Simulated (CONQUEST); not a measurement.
# Energy of SnTe along an even scaling of the cell

System: SnTe (4 atoms in the cell).
Method: Kohn-Sham DFT of a periodic cell, PBEsol, PseudoDojo NC PBEsol, no spin polarisation (CONQUEST 1.3).

The 7 runs differ only in the geometry, by an even scaling of the cell at fixed fractional positions. The structure derives from an entry of the Crystallography Open Database.

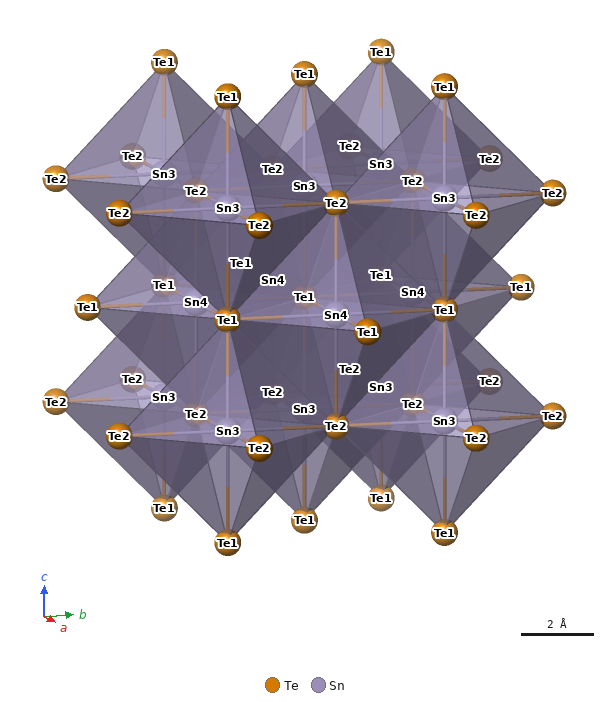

Figure 1. The structure of run 4 (polyhedral view of the cell 2 times as large as that of the calculation, set on its symmetry axes, seen slightly off an axis; polyhedra are completed across the faces of the cell; atoms are numbered from 1 in the order of the input). An atom can appear more than once, as a periodic image.

### Input of run 4
```
IO.Title SnTe
IO.Coordinates coords.dat
IO.FractionalAtomicCoords T
IO.Iprint 2
IO.Iprint_init 1
General.NumberOfSpecies 2
General.PseudopotentialType hamann
AtomMove.TypeOfRun static
AtomMove.FullStress T
Grid.PointsAlongX 48
Grid.PointsAlongY 48
Grid.PointsAlongZ 60
DM.SolutionMethod diagon
Diag.MPMesh T
Diag.GammaCentred T
Diag.MPMeshX 6
Diag.MPMeshY 6
Diag.MPMeshZ 4
Diag.kT 0.00183747
minE.SCTolerance 1e-6
SC.MaxIters 100
IO.AtomChargeOutput T
%block ChemicalSpeciesLabel
1 127.600 Te
2 118.710 Sn
%endblock
```

Command:
```bash
OMP_NUM_THREADS=1 Conquest
```

Lattice vectors (Å) and fractional positions of run 4:
```
   4.455975    0.000000    0.000000
   0.000000    4.455975    0.000000
   0.000000    0.000000    6.301700
Te  0.000000  0.000000  0.500000
Te  0.500000  0.500000  0.000000
Sn  0.000000  0.000000  0.000000
Sn  0.500000  0.500000  0.500000
```

Run 2 has the same physical settings and fractional positions; its lattice vectors (Å) are:
```
   4.395752    0.000000    0.000000
   0.000000    4.395752    0.000000
   0.000000    0.000000    6.216531
```

### Results, with one run withheld

```tsv
run	volume per atom (Å³)	free energy per atom, from the lowest run given (meV)	pressure (GPa)	gap on the mesh (eV)
1	29.404	19.13	3.50	0.24
2	30.030	?	?	?
3	30.656	1.96	0.89	0.14
4	31.281	0.00	0.15	0.08
5	31.907	1.29	−0.85	0.02
6	32.532	5.80	−1.49	0.03
7	33.158	13.58	−2.43	0.08
```

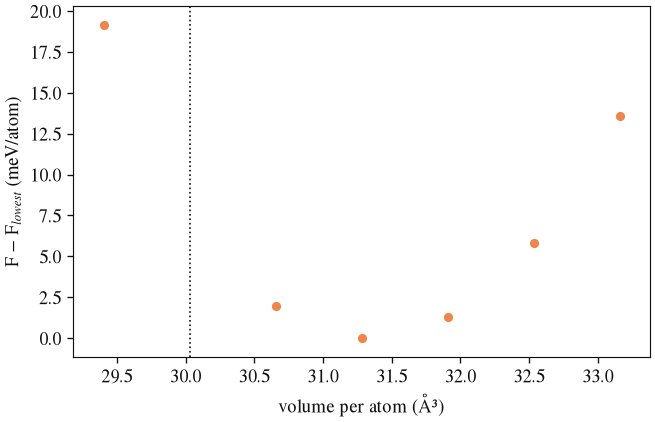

Figure 2. Free energy per atom of the runs given; the dotted line marks run 2.

What should run 2 give?

A cubic polynomial in V^(−2/3) (the Birch–Murnaghan form), fitted to the 6 runs given, misses them by at most 0.15 meV per atom. With x = V^(−2/3) − 0.10037 Å⁻², it reads F = −0.10951 − 459.86 x + 1e+06 x² + 1.9175e+06 x³ (meV per atom). At run 2 it gives 8.34 meV per atom, and the run itself gives 7.87. The slope of the fit gives a pressure −dF/dV of 2.16 GPa there, and the run prints 2.18 GPa. The fit has its minimum at 31.340 Å³ per atom, where V d²F/dV² gives 46 GPa: the bulk modulus at this level, since symmetry fixes the shape and the positions. The gap on the mesh lies between 0.02 eV (run 5) and 0.24 eV (run 1); run 2 has 0.20 eV. These are gaps of this functional on this mesh, which can miss the band edges; they aren't the measured gap.

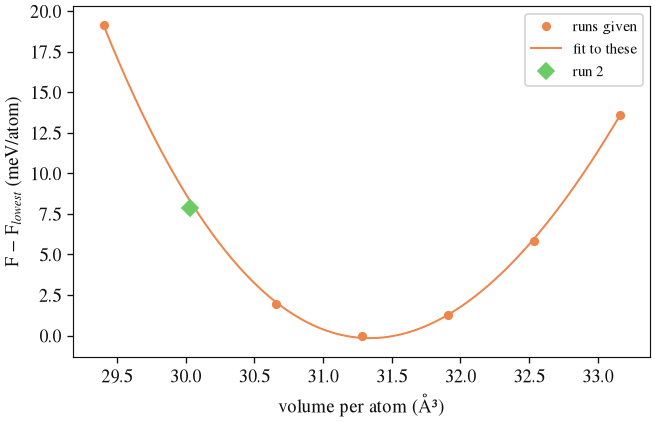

Figure 3. The fit and the withheld run.

### Some lines of the output (run 2)
```
[...]
          DFT Total Energy                 :      -366.606351637006355 Ha
          Free Energy (E-TS)               :      -366.613296544511286 Ha
          DFT Total Energy                 :      -366.612351380236362 Ha
          Free Energy (E-TS)               :      -366.612772740669300 Ha
          DFT Total Energy                 :      -366.612625695424128 Ha
          Free Energy (E-TS)               :      -366.612751689399204 Ha
          DFT Total Energy                 :      -366.612640465617176 Ha
          Free Energy (E-TS)               :      -366.612752492196194 Ha
          DFT Total Energy                 :      -366.612640763630736 Ha
          Free Energy (E-TS)               :      -366.612752477135473 Ha
          DFT Total Energy                 :      -366.612640730214366 Ha
      | Free Energy as E-TS      =      -366.612752477135473 Ha
      |* DFT total energy        =      -366.612640730214366 Ha
    force: Average pressure:      2.17835324 GPa
```

Notes: With a small basis of atomic orbitals these values can differ much from converged plane-wave results.

Cost: 7 timed runs behind this (PBEsol equation of state) needed 61 to 77 s of wall time each (median 70 s), on one thread of AMD EPYC 7R43 (Zen 3). The hosts were shared, so the times are rough.
